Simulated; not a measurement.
Crystal: InP, the input geometry of an electronic-structure calculation (not necessarily at equilibrium); the starting structure was generated, so it need not be a known form of this composition.

```cif
data_structure
_symmetry_space_group_name_H-M 'P6_3mc'
_symmetry_Int_Tables_number 186
_cell_length_a 4.1703
_cell_length_b 4.1703
_cell_length_c 6.8449
_cell_angle_alpha 90.000
_cell_angle_beta 90.000
_cell_angle_gamma 120.000
_cell_volume 103.09
loop_
_atom_site_label
_atom_site_type_symbol
_atom_site_symmetry_multiplicity
_atom_site_Wyckoff_symbol
_atom_site_fract_x
_atom_site_fract_y
_atom_site_fract_z
_atom_site_occupancy
In1 In 2 b 0.33333 0.66667 0.00025 1
P1 P 2 b 0.33333 0.66667 0.37475 1
```

Q: What does its first Brillouin zone look like, and which path through it is standard?

A: It has a primitive hexagonal lattice (hP; extended symbol hP2). The zone is a hexagonal prism in its combinatorial type: 8 faces (6 with 4 edges, 2 with 6 edges), 18 edges, 12 vertices. Path: Γ–M–K–Γ–A–L–H–A | L–M | H–K.

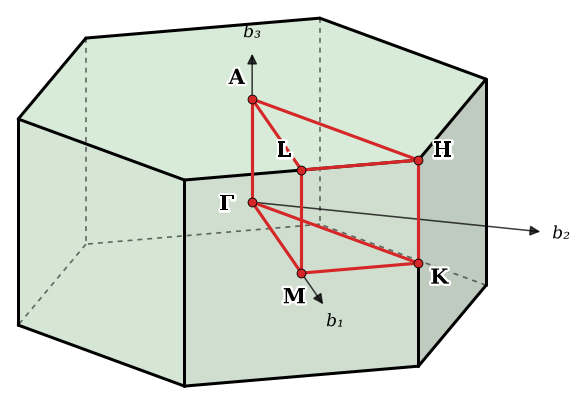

Labels and path follow the convention of Hinuma et al. (2017), as computed by seekpath; the arrows show the directions of the reciprocal primitive vectors b₁, b₂, b₃, in which coordinates are given; lengths include the factor 2π.

```tsv
point	k₁	k₂	k₃	length of k (1/Å)
Γ	0	0	0	0.000
A	0	0	1/2	0.459
K	1/3	1/3	0	1.004
H	1/3	1/3	1/2	1.104
M	1/2	0	0	0.870
L	1/2	0	1/2	0.984
```

Cost: the PBE single point behind this (4 atoms in its input) took 3 s (wall time) on 2 threads (processor not recorded). The command was `dft run input.yaml --threads 2 --pin off --max-ram 2211MiB --backend cpu --events-out ev --progress --plain --runs-dir out`. The program was a development build.
